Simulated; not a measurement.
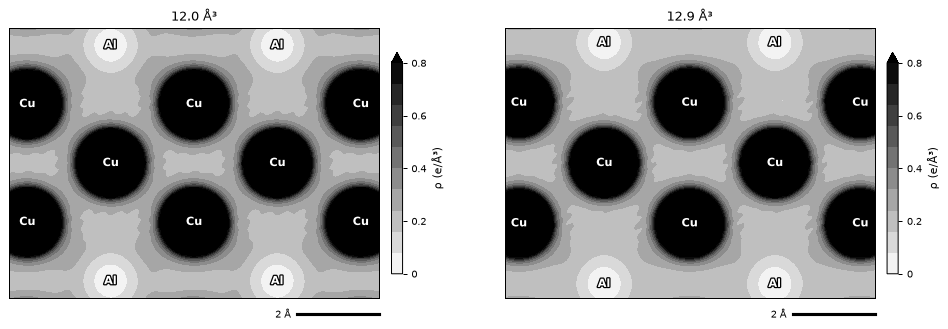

AlCu₃. The valence pseudo-density of cells scaled evenly to different volumes (given per atom above each panel), on the (101̄) plane of each (indices in the axes of the cell below), at one length scale and on one colour scale.

A structure from a database of computed crystals, not necessarily the ambient phase; computed without spin polarisation.

Theory: DFT PBE, scalar-relativistic, plane waves, PAW.

In a PAW calculation such maps are meaningful between the atoms, not at the nuclei.

The largest cell:

```
Al Cu
1.0
     0.00000    2.95617    2.95617
     2.95617    0.00000    2.95617
     2.95617    2.95617    0.00000
Al Cu
1 3
Cartesian
  0.0000 0.0000 0.0000
  2.9562 2.9562 2.9562
  1.4781 1.4781 1.4781
  4.4343 4.4343 4.4343
```

| volume (Å³/atom) | Al–Cu contact in the plane (Å) | ρ at its midpoint (e/Å³) | pressure (GPa) | 
| --- | --- | --- | --- |
| 12.04 | 2.501 | 0.286 | 5.9 | 
| 12.54 | 2.535 | ? | ? | 
| 12.92 | 2.560 | 0.260 | −3.7 | 

Question: Estimate the missing row, and compare with the calculation.

Answer: Over the known rows ln ρ falls by 1.62 per Å of Al–Cu distance (the line through the two), which gives 0.271 e/Å³ at 2.535 Å; the calculation gives 0.271 e/Å³. For the pressure, a straight line in volume between the neighbouring rows gives 0.4 GPa; the calculation gives 0.0, lower because pressure rises ever faster on compression.

Time and hardware: 3 timed runs behind this (PBE single point; inputs of 4 atoms) took 15 s to 2 min of wall time each, on one thread (processor not recorded). Launch command: `dft run input.yaml --threads 1 --pin off --max-ram 2560MiB --backend cpu --events-out ev --progress --plain --runs-dir out`. The program was a development build.
